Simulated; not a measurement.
```
Nb Ge Sb
1.0
     3.66315    0.00000    0.00000
     0.00000    3.66315    0.00000
     0.00000    0.00000    8.22233
Nb Ge Sb
2 2 2
Direct
  0.00000 0.50000 0.76112
  0.50000 0.00000 0.23888
  0.00000 0.00000 0.00000
  0.50000 0.50000 0.00000
  0.00000 0.50000 0.38578
  0.50000 0.00000 0.61422
```

Space group P4/nmm; a structure from a database of computed crystals, not necessarily the ambient phase; changed on purpose from its base cell (strained, and its atoms moved where the space group lets them); not relaxed (largest force 1.1 eV/Å); computed pressure about 8 GPa in this cell.

Computed with DFT PBE, scalar-relativistic, plane waves, PAW.

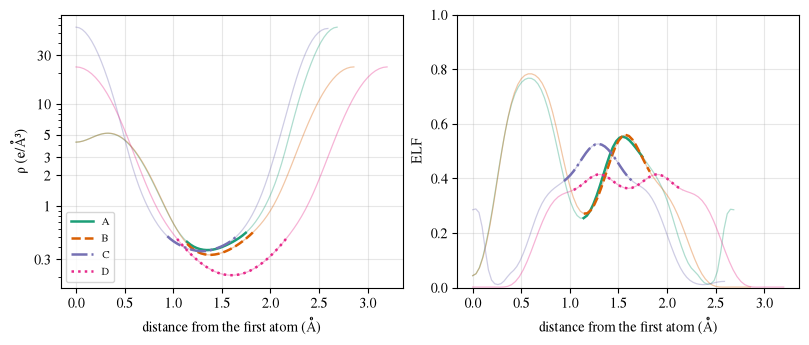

NbGeSb. Valence electron density and ELF along straight lines between neighbouring atoms. Thin, pale parts lie inside the atomic spheres.

Core electrons are frozen (PAW), and the valence fields are smoothed inside the atomic spheres.

Question: Which curve belongs to which contact (Ge–Ge, Nb–Ge, Nb–Sb and Sb–Sb)? The first atom named is at distance zero.

Answer: Curve A: Nb–Ge (2.69 Å): ρ at the midpoint is about 0.37 e/Å³; the ELF is about 0.40 at the midpoint. Curve B: Nb–Sb (2.86 Å): the density is about 0.33 e/Å³ at the midpoint; the ELF is about 0.50 at the midpoint. Curve C: Ge–Ge (2.59 Å): ρ is about 0.36 e/Å³ halfway; the ELF reaches about 0.55 near the midpoint. Curve D: Sb–Sb (3.20 Å): ρ at the midpoint is about 0.21 e/Å³; the ELF is about 0.35 at the midpoint.

Run time: the PBE single point behind this (6 atoms in its input) took 46 s of wall time on one thread (processor not recorded). Launch command: `dft run input.yaml --threads 1 --pin off --max-ram 1331MiB --backend cpu --events-out ev --progress --plain --runs-dir out`. The program was a development build.
